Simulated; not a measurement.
# Single-point calculation of ZrSiO4 (part 2 of 2)

Continued. System: ZrSiO4 (36 atoms in the cell). Method: DFT PBE, scalar-relativistic, plane waves, PAW, no spin polarisation; cutoff 420 eV, 2×2×2 k-mesh, Gaussian smearing of 0.02 eV. The structure derives from a Materials Project entry. It belongs to a series of runs on one base structure; here: the perfect crystal in a cell of 36 atoms.

**The program's output, continued**
```
  k-point 1: bands = ["-40.0111", "-40.0111", "-40.0005", "-40.0005", "-39.9899", "-39.9899", "-18.2516", "-18.2516", "-18.2372", "-18.2372", "-18.2372", "-18.2372", "-18.1331", "-18.1331", "-18.1088", "-18.1088", "-18.0935", "-18.0935", "-17.9758", "-17.9758", "-17.9758", "-17.9758", "-17.9642", "-17.9642", "-10.8241", "-10.8241", "-10.6676", "-10.6676", "-10.2805", "-10.2805", "-9.5723", "-9.5723", "-9.4477", "-9.4477", "-9.3909", "-9.3909", "-8.9015", "-8.9015", "-8.9015", "-8.9015", "-8.8407", "-8.8407", "-8.8026", "-8.8026", "-8.7400", "-8.7400", "-8.7400", "-8.7400", "0.8926", "0.8926", "0.9951", "0.9951", "1.0137", "1.0137", "2.4538", "2.4538", "2.8582", "2.8582", "2.8767", "2.8767", "3.0750", "3.0750", "3.0750", "3.0750", "3.0750", "3.0750", "4.1415", "4.1415", "4.1928", "4.1928", "4.5181", "4.5181", "4.5394", "4.5394", "4.5394", "4.5394", "4.7175", "4.7175", "4.9196", "4.9196", "4.9644", "4.9644", "5.1963", "5.1963", "5.2950", "5.2950", "5.2950", "5.2950", "5.5581", "5.5581", "5.5581", "5.5581", "5.9042", "5.9042", "6.0299", "6.0299", "6.1885", "6.1885", "6.2455", "6.2455", "6.4412", "6.4412", "6.6648", "6.6648", "6.7505", "6.7505", "6.8083", "6.8083", "6.8083", "6.8083", "6.9461", "6.9461", "6.9860", "6.9860", "7.4306", "7.4306", "7.4306", "7.4306", "7.6901", "7.6901", "12.5761", "12.5761", "13.0400", "13.0400", "13.0916", "13.0916", "13.1204", "13.1204", "13.1204", "13.1204", "13.3818", "13.3818", "13.4110", "13.4110", "13.6793", "13.6793", "13.8816", "13.8816", "14.2443", "14.2443", "14.6101", "14.6101", "14.6101", "14.6101", "14.7453", "14.7453", "14.9894", "14.9894", "15.1505", "15.1505", "15.1595", "15.1595", "17.0626", "17.0626", "17.1332", "17.1332"]
  k-point 2: bands = ["-40.0067", "-40.0067", "-40.0066", "-39.9944", "-39.9944", "-39.9944", "-18.2421", "-18.2421", "-18.2414", "-18.2103", "-18.1983", "-18.1983", "-18.1855", "-18.1855", "-18.1851", "-18.0364", "-18.0324", "-18.0324", "-18.0231", "-18.0231", "-18.0191", "-17.9724", "-17.9719", "-17.9719", "-10.7553", "-10.7553", "-10.3725", "-10.3480", "-10.3372", "-10.3372", "-9.6688", "-9.3964", "-9.3964", "-9.3954", "-9.2271", "-9.2271", "-9.1126", "-9.1126", "-9.1079", "-9.0390", "-9.0390", "-9.0197", "-8.8882", "-8.8599", "-8.8599", "-8.7812", "-8.7812", "-8.7585", "0.9234", "0.9234", "0.9622", "1.8182", "1.8448", "1.8448", "2.6556", "2.7718", "2.7718", "2.8402", "2.8864", "2.8864", "3.0532", "3.0532", "3.2584", "3.2584", "3.4185", "3.4185", "3.5951", "3.6057", "3.7473", "3.7784", "4.3300", "4.3300", "4.3322", "4.3322", "4.4701", "4.5921", "4.5921", "4.6566", "4.8209", "4.8209", "5.0292", "5.0309", "5.1411", "5.1411", "5.2737", "5.3249", "5.3249", "5.4269", "5.5072", "5.5242", "5.5242", "5.6966", "5.7933", "5.7933", "5.7994", "5.7994", "5.9365", "6.2010", "6.2010", "6.2244", "6.4948", "6.4949", "6.4949", "6.6113", "6.7157", "6.7157", "6.7801", "6.7983", "6.7983", "6.9047", "6.9047", "6.9349", "6.9457", "6.9457", "7.1457", "7.1457", "7.3846", "7.3846", "7.4965", "7.5341", "12.4976", "12.5504", "12.5504", "12.6933", "12.6933", "12.7221", "13.1408", "13.1408", "13.2731", "13.2731", "13.3783", "13.4502", "13.5865", "13.5865", "13.6611", "13.8575", "13.8575", "14.1094", "14.4419", "14.4453", "14.4453", "14.4746", "14.4746", "14.7847", "14.9259", "14.9259", "15.1629", "15.4125", "15.5936", "15.5936", "16.2150", "16.2150", "16.3453", "17.0162", "17.0162", "17.1697"]
  k-point 3: bands = ["-40.0005", "-40.0005", "-40.0005", "-40.0005", "-40.0005", "-40.0005", "-18.2292", "-18.2292", "-18.2292", "-18.2292", "-18.2200", "-18.2200", "-18.1158", "-18.1158", "-18.1118", "-18.1118", "-18.1118", "-18.1118", "-17.9920", "-17.9920", "-17.9920", "-17.9920", "-17.9919", "-17.9919", "-10.5027", "-10.5027", "-10.3058", "-10.3058", "-10.3058", "-10.3058", "-9.4170", "-9.4170", "-9.4170", "-9.4170", "-9.1209", "-9.1209", "-9.1154", "-9.1154", "-9.0665", "-9.0665", "-9.0665", "-9.0665", "-9.0646", "-9.0646", "-9.0424", "-9.0424", "-9.0424", "-9.0424", "1.7630", "1.7630", "1.8064", "1.8064", "1.8064", "1.8064", "2.9777", "2.9777", "2.9777", "2.9777", "3.0124", "3.0124", "3.1549", "3.1549", "3.3390", "3.3390", "3.3390", "3.3390", "3.4312", "3.4312", "3.6178", "3.6178", "3.6178", "3.6178", "4.3256", "4.3256", "4.3256", "4.3256", "4.4099", "4.4099", "5.0225", "5.0225", "5.0360", "5.0360", "5.0360", "5.0360", "5.2540", "5.2540", "5.2540", "5.2540", "5.2764", "5.2764", "5.8151", "5.8151", "5.8533", "5.8533", "5.8533", "5.8533", "6.1583", "6.1583", "6.1583", "6.1583", "6.4577", "6.4577", "6.5400", "6.5400", "6.5400", "6.5400", "6.7285", "6.7285", "6.7285", "6.7285", "6.7663", "6.7663", "6.8363", "6.8363", "7.1494", "7.1494", "7.2493", "7.2493", "7.2493", "7.2493", "12.3569", "12.3569", "12.3569", "12.3569", "12.3843", "12.3843", "13.3220", "13.3220", "13.3610", "13.3610", "13.4854", "13.4854", "13.4854", "13.4854", "13.7873", "13.7873", "13.7873", "13.7873", "14.6573", "14.6573", "14.7648", "14.7648", "14.7648", "14.7648", "15.8279", "15.8279", "15.8279", "15.8279", "15.9752", "15.9752", "16.2770", "16.2770", "16.6868", "16.6868", "16.6868", "16.6868"]
```

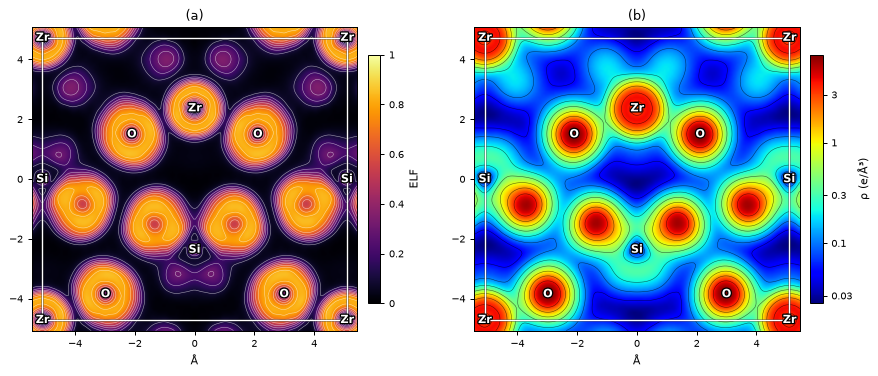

*(a) ELF; (b) valence charge density (pseudo) on the (110) plane of the calculation cell.*

The section cuts through Zr, Si and O sites. Zr–O (2.28 Å): ρ is about 0.43 e/Å³ halfway; the ELF peaks at about 0.85 in the valence shell of O, 0.7 Å from its nucleus, and drops to about 0.15 between the two atoms. Away from the nuclei the density in this plane falls to 0.03 e/Å³ at its lowest. The strong features right at Zr lie inside the PAW spheres (semicore, d or f shells) and say nothing about bonding. In a PAW calculation such maps are meaningful between the atoms, not at the nuclei.

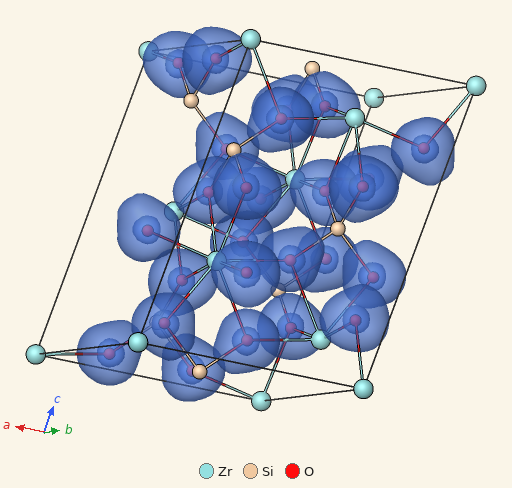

*Isosurface of the ELF at 0.7 (blue), seen at an oblique angle. Core shells and regions of very low density are left out. Sticks mark near contacts. The outline is the calculation cell.*

Values along some short contacts: Si–O (1.64 Å): the ELF peaks at about 0.85 between the atoms (a shared but strongly polarised pair). Zr–O (2.15 Å): the ELF peaks at about 0.85 in the valence shell of O, 0.6 Å from its nucleus, and drops to about 0.15 between the two atoms.

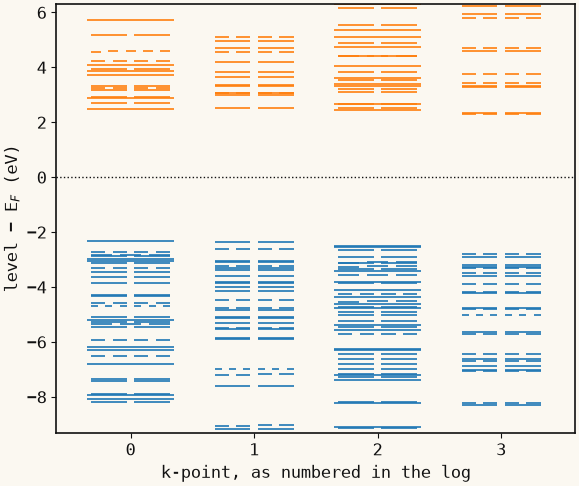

*Kohn–Sham levels near the Fermi level (dotted) at the few k-points that the log prints; levels within 0.02 eV of each other stand side by side.*

Among these points the highest filled and lowest empty levels are 4.62 eV apart, which is the gap on the mesh.

**Summary**

- outcome: converged
- space group (tolerance 0.01 Å): I4₁/amd (141)
- electrons treated: 240
- free energy: −42589.2741 eV
- Fermi energy: 10.045 eV
- gap on the k-point mesh: 4.62 eV
- pressure: −0.01 GPa
- largest force (length of the vector): 0.018 eV/Å
- hardware: 8 threads of Arm Neoverse V1, 24 GiB of memory available, shared host
- wall time: 3.6 s (CPU time 26 s)
- peak memory: 1.4 GiB
